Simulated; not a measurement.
Si₁₅AsO₃₂: single-point calculation (part 2 of 2)

The same run, continued: Si₁₅AsO₃₂ (defect cell, 48 atoms in the cell); DFT PBE, scalar-relativistic, plane waves, PAW, spin-polarised; cutoff 420 eV, 1×2×1 k-mesh, Gaussian smearing of 0.05 eV, collinear spins. The structure derives from an entry of the Crystallography Open Database.

**The program's output, continued**
```
--- Forces (eV/Å), atoms counted from 1 ---
  atom   1  As     0.03264265     0.00311835     0.00734053
  atom   2  Si     0.00471317    -0.00285852     0.00233686
  atom   3  Si     0.00355307     0.00219214    -0.00722586
  atom   4  Si    -0.00292036    -0.00425247    -0.00593156
  atom   5  Si     0.01467623     0.00168869    -0.00121526
  atom   6  Si     0.00793713     0.00452148    -0.00296533
  atom   7  Si     0.00569972    -0.00145118     0.00414761
  atom   8  Si    -0.00269406     0.00212883     0.00231881
  atom   9  Si     0.01309520     0.00429433     0.00930019
  atom  10  Si    -0.01082738    -0.01018612     0.00103478
  atom  11  Si     0.00157809    -0.00056234    -0.00332384
  atom  12  Si    -0.00185965    -0.00369735    -0.00485053
  atom  13  Si    -0.00249172    -0.01121566    -0.02373439
  atom  14  Si     0.00090695     0.00754571     0.00382072
  atom  15  Si    -0.00098342    -0.00389262    -0.00341090
  atom  16  Si    -0.00272816     0.00212479     0.00470856
  atom  17  O     -0.00216546     0.01132935    -0.00475515
  atom  18  O     -0.00021774     0.00032351    -0.00237339
  atom  19  O     -0.00061894    -0.00178681     0.00594138
  atom  20  O      0.00181734     0.00014226    -0.00012947
  atom  21  O      0.00005671    -0.00625723    -0.00439410
  atom  22  O     -0.00226048    -0.00162456    -0.00022651
  atom  23  O     -0.00412071     0.00586688     0.00394657
  atom  24  O      0.00033889    -0.00048221    -0.00179439
  atom  25  O     -0.00254698    -0.00472342     0.00162367
  atom  26  O      0.00179043     0.00096608     0.00186626
  atom  27  O     -0.00134667    -0.00233554     0.00244733
  atom  28  O     -0.00252617     0.00590421    -0.00156745
  atom  29  O     -0.01768084     0.00069347     0.00895277
  atom  30  O     -0.00069251    -0.00097262    -0.00133721
  atom  31  O     -0.00127829     0.00258296     0.00560840
  atom  32  O      0.00003068    -0.00346374    -0.00217254
  atom  33  O     -0.02477309     0.00472657     0.00301411
  atom  34  O      0.00164255     0.00316625    -0.00121241
  atom  35  O     -0.00139132    -0.00093785     0.00177090
  atom  36  O      0.00341166     0.00047081     0.00135143
  atom  37  O     -0.00596147     0.00106901     0.00354905
  atom  38  O     -0.00516895     0.00123736    -0.00367001
  atom  39  O      0.00260414     0.00325655     0.00278219
  atom  40  O      0.00484923     0.00000472    -0.00187905
  atom  41  O     -0.00756560     0.00103028    -0.00138110
  atom  42  O      0.00419504    -0.01185259     0.00123300
  atom  43  O     -0.00122817    -0.00250511    -0.00014477
  atom  44  O     -0.00131136     0.00416395     0.00035476
  atom  45  O      0.00555160     0.00712090     0.00065373
  atom  46  O     -0.00227666    -0.00033392     0.00102568
  atom  47  O     -0.00184312    -0.00444858    -0.00101292
  atom  48  O      0.00040156    -0.00183059    -0.00044272
  max |Σ_I F_I| component: 2.16e-5 eV/Å
--- Band table (eV) ---
  k-point 0 ↑: bands = ["-34.9906", "-34.9488", "-34.9304", "-34.8992", "-34.8668", "-19.1884", "-18.8058", "-18.7543", "-18.7332", "-18.6777", "-18.3102", "-18.2968", "-18.2821", "-18.2585", "-18.2106", "-18.1592", "-17.7646", "-17.7187", "-17.7058", "-17.6595", "-17.2518", "-17.2309", "-17.2144", "-17.1973", "-17.1766", "-17.1693", "-17.1449", "-17.1394", "-17.1352", "-17.1260", "-17.1204", "-17.0864", "-17.0791", "-17.0665", "-17.0144", "-16.7032", "-16.5834", "-9.4117", "-8.7044", "-8.1434", "-8.0985", "-7.8517", "-7.4613", "-7.2526", "-7.1418", "-7.1038", "-6.8157", "-6.7368", "-6.2403", "-6.0846", "-6.0662", "-5.8447", "-5.4768", "-5.3514", "-5.3063", "-5.0808", "-5.0389", "-5.0290", "-5.0088", "-4.9854", "-4.9533", "-4.9312", "-4.8835", "-4.7178", "-4.6630", "-4.5720", "-4.5054", "-4.4683", "-4.0380", "-3.4525", "-3.2809", "-3.2345", "-3.2177", "-3.0405", "-3.0080", "-2.8916", "-2.6403", "-2.5999", "-2.5461", "-2.5111", "-2.4694", "-2.4512", "-2.2844", "-2.2368", "-2.2122", "-2.1902", "-2.1437", "-2.0811", "-2.0557", "-1.8985", "-1.8451", "-1.7750", "-1.7662", "-1.7302", "-1.7170", "-1.6592", "-1.6343", "-1.6023", "-1.5712", "-1.5166", "-1.4650", "-1.4529", "-1.4293", "-1.3811", "-1.3637", "-1.3060", "-1.2621", "-1.2500", "-1.1705", "-1.1053", "-1.0424", "-0.9772", "-0.9669", "-0.9370", "-0.9223", "-0.8947", "-0.8285", "-0.7620", "-0.7038", "-0.6708", "-0.6344", "-0.6050", "-0.5081", "-0.4215", "-0.4092", "-0.3059", "-0.2490", "-0.2217", "-0.1824", "-0.0886", "-0.0860", "-0.0369", "0.0157", "3.1426", "5.9494", "6.8258", "6.9809", "7.6118", "7.7900", "7.8303", "8.0434", "8.3439", "8.5491", "8.6918", "8.8239", "8.8980", "8.9516", "8.9983", "9.0719", "9.1735", "9.2586", "9.3252"]
  k-point 1 ↑: bands = ["-34.9906", "-34.9488", "-34.9304", "-34.8992", "-34.8668", "-19.0598", "-19.0198", "-18.7380", "-18.6975", "-18.5912", "-18.5167", "-18.3063", "-18.2956", "-18.2653", "-18.1643", "-17.9502", "-17.9091", "-17.7253", "-17.6798", "-17.4397", "-17.3791", "-17.2452", "-17.2126", "-17.2093", "-17.1869", "-17.1645", "-17.1484", "-17.1413", "-17.1354", "-17.1245", "-17.1201", "-17.0789", "-17.0766", "-17.0746", "-17.0173", "-16.7055", "-16.5888", "-9.3127", "-8.5981", "-8.3388", "-8.1295", "-7.9232", "-7.7506", "-7.3440", "-7.1756", "-6.7898", "-6.6920", "-6.4883", "-6.3732", "-6.0843", "-5.9702", "-5.7000", "-5.5989", "-5.2091", "-5.1855", "-5.1592", "-5.1265", "-5.0673", "-5.0343", "-5.0058", "-4.9780", "-4.9334", "-4.8411", "-4.6889", "-4.6573", "-4.6153", "-4.5989", "-4.5466", "-4.1144", "-3.4118", "-3.3600", "-3.2589", "-3.2236", "-3.0354", "-3.0006", "-2.7592", "-2.6720", "-2.6336", "-2.5667", "-2.5232", "-2.4559", "-2.3921", "-2.3306", "-2.2267", "-2.2044", "-2.1773", "-2.1473", "-2.1356", "-2.0002", "-1.9217", "-1.8466", "-1.8194", "-1.7986", "-1.7572", "-1.7510", "-1.6327", "-1.6069", "-1.5796", "-1.5422", "-1.5281", "-1.5140", "-1.4734", "-1.3963", "-1.3410", "-1.2848", "-1.2709", "-1.2509", "-1.2137", "-1.1844", "-1.1333", "-1.1186", "-1.0715", "-1.0179", "-0.9480", "-0.8600", "-0.7857", "-0.7758", "-0.7518", "-0.6712", "-0.6398", "-0.5679", "-0.5235", "-0.5147", "-0.4520", "-0.4179", "-0.3676", "-0.3284", "-0.3059", "-0.2603", "-0.0845", "-0.0763", "0.0102", "0.0599", "3.1811", "6.5251", "6.8105", "6.8873", "7.2080", "7.8863", "7.9194", "8.1909", "8.3311", "8.5049", "8.5507", "8.6186", "8.7837", "8.8519", "8.9473", "9.0344", "9.1138", "9.2030", "9.2105"]
  k-point 0 ↓: bands = ["-35.0515", "-35.0331", "-34.9995", "-34.9674", "-34.9630", "-19.2085", "-18.8284", "-18.7641", "-18.7423", "-18.7160", "-18.3348", "-18.3030", "-18.2943", "-18.2666", "-18.2383", "-18.2160", "-17.7967", "-17.7359", "-17.7195", "-17.6833", "-17.2563", "-17.2369", "-17.2196", "-17.1995", "-17.1803", "-17.1751", "-17.1491", "-17.1425", "-17.1398", "-17.1275", "-17.1232", "-17.1075", "-17.0873", "-17.0840", "-17.0671", "-16.9680", "-16.8841", "-9.5949", "-8.7590", "-8.1509", "-8.1092", "-7.8619", "-7.4790", "-7.2723", "-7.1525", "-7.1103", "-6.8285", "-6.7608", "-6.2529", "-6.1151", "-6.0971", "-5.8687", "-5.5003", "-5.3867", "-5.3362", "-5.1253", "-5.0848", "-5.0663", "-5.0154", "-4.9950", "-4.9705", "-4.9565", "-4.9233", "-4.7366", "-4.7174", "-4.5888", "-4.5145", "-4.4727", "-4.2880", "-3.4609", "-3.2955", "-3.2512", "-3.2251", "-3.0522", "-3.0255", "-2.9113", "-2.6728", "-2.6391", "-2.5504", "-2.5477", "-2.5147", "-2.4636", "-2.2995", "-2.2602", "-2.2381", "-2.2140", "-2.1638", "-2.1084", "-2.0859", "-1.9251", "-1.8562", "-1.7831", "-1.7793", "-1.7446", "-1.7374", "-1.6908", "-1.6500", "-1.6190", "-1.5922", "-1.5326", "-1.4771", "-1.4685", "-1.4540", "-1.3896", "-1.3787", "-1.3201", "-1.2794", "-1.2751", "-1.2113", "-1.1379", "-1.0588", "-1.0083", "-0.9947", "-0.9587", "-0.9416", "-0.9207", "-0.8570", "-0.7731", "-0.7459", "-0.7088", "-0.6697", "-0.6338", "-0.5581", "-0.4495", "-0.4197", "-0.3175", "-0.2762", "-0.2289", "-0.2221", "-0.1205", "-0.0994", "-0.0573", "0.0036", "2.3299", "5.9156", "6.4137", "6.7297", "7.5650", "7.7513", "7.7964", "8.0307", "8.2337", "8.5375", "8.6694", "8.8130", "8.8900", "8.9425", "8.9912", "9.0588", "9.1599", "9.2524", "9.3196"]
  k-point 1 ↓: bands = ["-35.0515", "-35.0331", "-34.9995", "-34.9674", "-34.9630", "-19.0700", "-19.0505", "-18.7460", "-18.7234", "-18.5993", "-18.5537", "-18.3284", "-18.3023", "-18.2827", "-18.2222", "-17.9630", "-17.9321", "-17.7421", "-17.7040", "-17.4475", "-17.3951", "-17.2512", "-17.2154", "-17.2130", "-17.1902", "-17.1697", "-17.1538", "-17.1440", "-17.1391", "-17.1273", "-17.1224", "-17.1086", "-17.0847", "-17.0779", "-17.0764", "-16.9779", "-16.8842", "-9.5302", "-8.6020", "-8.3552", "-8.1389", "-7.9511", "-7.7558", "-7.3583", "-7.1852", "-6.8101", "-6.7138", "-6.4978", "-6.3967", "-6.1089", "-5.9983", "-5.7046", "-5.6475", "-5.2405", "-5.2267", "-5.1857", "-5.1502", "-5.0731", "-5.0452", "-5.0329", "-5.0196", "-4.9537", "-4.9100", "-4.7078", "-4.6826", "-4.6385", "-4.6069", "-4.5516", "-4.3754", "-3.4157", "-3.3775", "-3.2789", "-3.2316", "-3.0473", "-3.0161", "-2.7728", "-2.6965", "-2.6699", "-2.5804", "-2.5651", "-2.5021", "-2.4181", "-2.3395", "-2.2364", "-2.2269", "-2.1849", "-2.1616", "-2.1548", "-2.0365", "-1.9689", "-1.8620", "-1.8255", "-1.8168", "-1.7890", "-1.7779", "-1.6620", "-1.6153", "-1.5876", "-1.5552", "-1.5395", "-1.5278", "-1.5030", "-1.4280", "-1.3611", "-1.3015", "-1.2787", "-1.2687", "-1.2454", "-1.2009", "-1.1614", "-1.1292", "-1.0976", "-1.0575", "-0.9746", "-0.8868", "-0.8409", "-0.7989", "-0.7817", "-0.7143", "-0.6510", "-0.6028", "-0.5581", "-0.5194", "-0.4675", "-0.4386", "-0.3825", "-0.3430", "-0.3310", "-0.3045", "-0.1211", "-0.0875", "-0.0038", "0.0401", "2.3552", "6.3683", "6.5018", "6.8192", "7.0080", "7.8567", "7.8807", "8.1514", "8.3007", "8.4896", "8.5336", "8.5802", "8.7724", "8.8255", "8.9322", "9.0138", "9.1078", "9.1987", "9.2029"]
--- Löwdin populations: 48 sites ---
  site symbol       q [e]    m [muB]
     0     As     13.4078    -0.3625
     1     Si      2.2000    -0.0002
     2     Si      2.2027     0.0000
     3     Si      2.2017    -0.0002
     4     Si      2.1984    -0.0000
     5     Si      2.2000    -0.0003
     6     Si      2.2491     0.0002
     7     Si      2.1966    -0.0001
     8     Si      2.2163    -0.0075
     9     Si      2.2009    -0.0008
    10     Si      2.1998    -0.0001
    11     Si      2.2024    -0.0002
    12     Si      2.2308    -0.0112
    13     Si      2.2238    -0.0083
    14     Si      2.2010    -0.0008
    15     Si      2.1985    -0.0000
    16      O      6.7319    -0.0572
    17      O      6.7936    -0.0001
    18      O      6.7877    -0.0126
    19      O      6.7932    -0.0000
    20      O      6.7914     0.0001
    21      O      6.7923    -0.0002
    22      O      6.7887    -0.0126
    23      O      6.7957    -0.0000
    24      O      6.7919    -0.0011
    25      O      6.7937     0.0005
    26      O      6.7930    -0.0000
    27      O      6.7904    -0.0010
    28      O      6.7440    -0.1717
    29      O      6.7883    -0.0001
    30      O      6.7923    -0.0000
    31      O      6.7934    -0.0000
    32      O      6.7243    -0.0365
    33      O      6.7870    -0.0001
    34      O      6.7846    -0.0001
    35      O      6.7843    -0.0003
    36      O      6.7821    -0.0073
    37      O      6.7831    -0.0035
    38      O      6.7878     0.0002
    39      O      6.7877    -0.0000
    40      O      6.7812    -0.0001
    41      O      6.6926    -0.2847
    42      O      6.7792    -0.0001
    43      O      6.7795     0.0000
    44      O      6.7792     0.0004
    45      O      6.7758    -0.0022
    46      O      6.7775    -0.0031
    47      O      6.7810    -0.0000
  spilling = 0.013265 (of n_electrons = 267.000000)
--- Band densities, each state counted as filled ---
  window                                       electrons  max residual (eV)  cut levels
  e_range: [-0.99, -0.38]            0.000000 + 1.000000             2.5e-6           0
  e_range: [0.38, 0.99]              1.000000 + 0.000000             1.8e-4           0
  e_range: [-0.45, -0.36]            0.000000 + 1.000000             2.5e-6           0
  e_range: [0.36, 0.46]              1.000000 + 0.000000             1.8e-4           0
  e_range: [3.14, 3.81]              1.000000 + 2.000000             2.2e-4           0
```

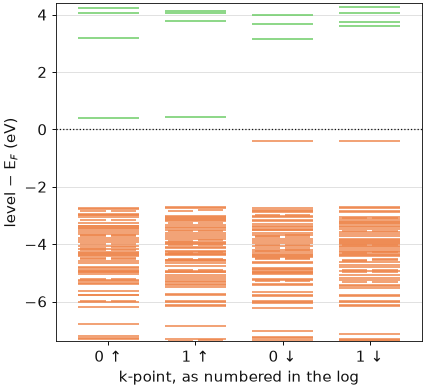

Figure 1. Kohn–Sham levels near the Fermi level (dotted) at the few k-points that the log prints; levels within 0.02 eV of each other stand side by side. Among these points the highest filled and lowest empty levels are 0.79 eV apart, which is the gap on the mesh.

Cost: the run behind this (48 atoms in its input, 3 SCF iterations) took 30 s (wall time) on 4 threads of Arm Neoverse N1, with a peak memory of 2.3 GiB. Command: `dft run input.yaml --threads 4 --pin off --max-ram 10240MiB --backend cpu --events-out ev --progress --plain --runs-dir out`. The host was shared with other jobs. The program was a development build.
